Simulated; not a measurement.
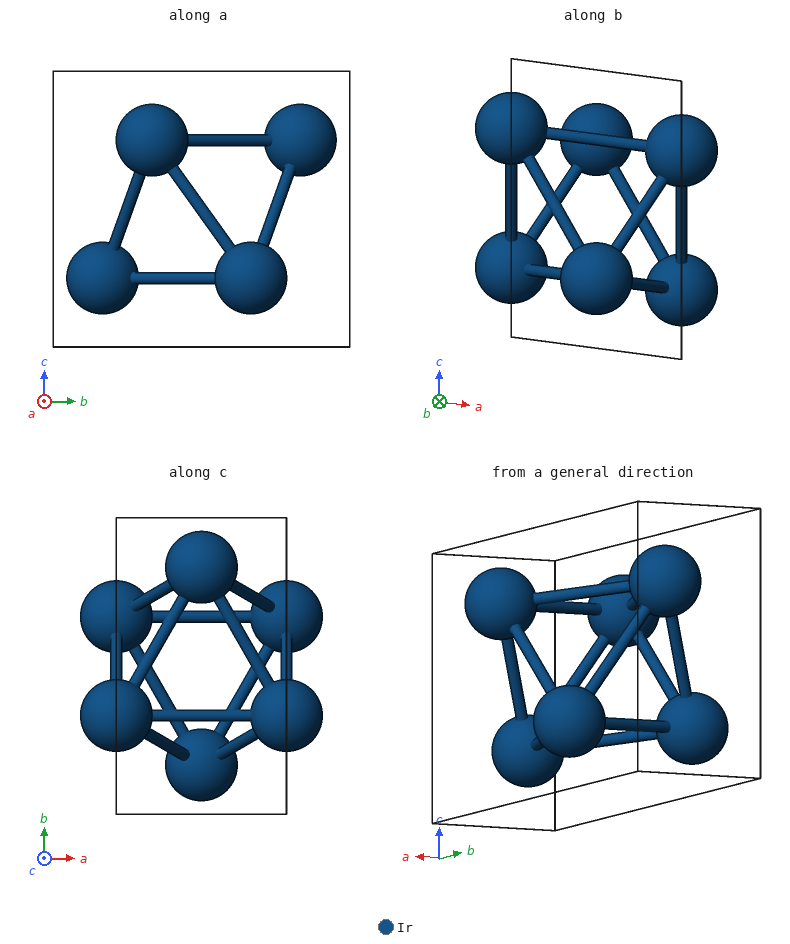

Crystal structure, ball-and-stick style, seen along the a axis, along the b axis, along the c axis and from a general direction. One conventional unit cell is framed, with atoms on its boundary repeated.

The lattice constants are a = 2.757 Å, b = 4.766 Å, c = 4.472 Å, α = 90.00°, β = 97.51°, γ = 90.00°.

> How many atoms make up the cell?

4 (iridium), counting shared atoms by their share.

> To which lattice type does it belong?

Base-centred monoclinic.

> State the space group and its number.

C2/c (No. 15), with Ir on 4e.

The structure was taken from a structure listed in the Materials Project. The cell was then strained or its atoms displaced on purpose. It went into a calculation with the program.

At this level of theory the cell isn't at rest (stretched, at -8 GPa), so its distances can differ from those at equilibrium, the more so the softer the solid.

Run time: the PBEsol single point behind this (2 atoms in its input) took 19 s on one thread of AMD EPYC 7R13 (Zen 3), with a peak memory of 0.78 GiB. The host was shared, and the program was a development build.
